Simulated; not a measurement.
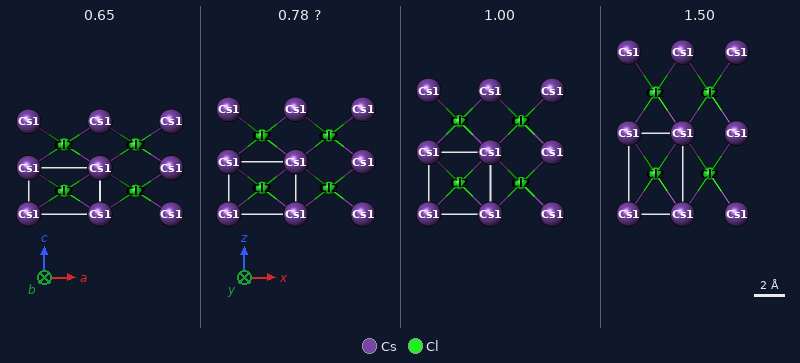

A scan of solid CsCl (Pm-3m): the ratio of the cell's length along z to its lengths across, counted as 1 for the reference, is changed at fixed volume (a tetragonal or Bain path), with the atoms kept at their fractional coordinates. x, y and z are the Cartesian axes of the input. The picture is a ball-and-stick view of the cell of the calculation, repeated 2 × 2 × 2 with one cell outlined, seen along the b axis.

Method: DFT r2SCAN, scalar-relativistic, plane waves, PAW. (plane-wave cutoff 500 eV; k-point mesh 6 × 6 × 6; occupations gaussian; smearing width 0.05 eV; no spin polarisation). Energies (free energies at the smearing named) are counted from the cell as listed in its source, which wasn't relaxed.

```tsv
axial ratio over its reference value	E − E(ref) (meV/atom)
0.650	618
0.707	347
0.780	?
0.850	60
0.920	15
0.960	3
1.000	0
1.050	5
1.100	19
1.200	70
1.300	152
1.414	281
1.500	403
```

Question: Estimate the missing energy from the other rows, and compare with the calculation.

Answer: A straight line between the two neighbours gives 200 meV/atom. A cubic through the four nearest rows (0.650, 0.707, 0.850, 0.920) gives, with Lagrange weights, (−0.2324)(618) + (0.7338)(347) + (0.6636)(60) + (−0.1650)(15) = 148 meV/atom. The calculation gives 155 meV/atom, so the cubic is 7 meV/atom too low and the straight line 45 meV/atom too high, as the curve bends upwards here.

The whole profile:

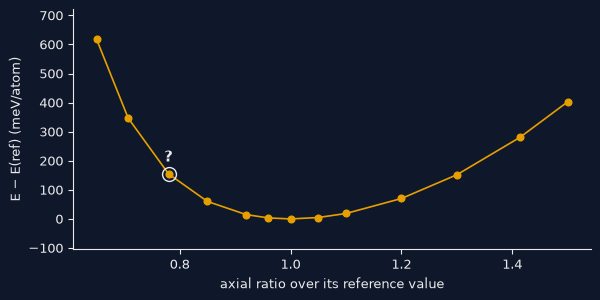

Cost: 12 of the runs behind this (r2SCAN single point; inputs of 2 atoms) took 4.5 to 8.1 s of wall time each (median 6.6 s), on one thread of Arm Neoverse V1. Launch command: `dft run input.yaml --threads 1 --pin off --max-ram 2560MiB --backend cpu --events-out ev --progress --plain --runs-dir out`. The hosts were shared with other jobs. The program was a development build.
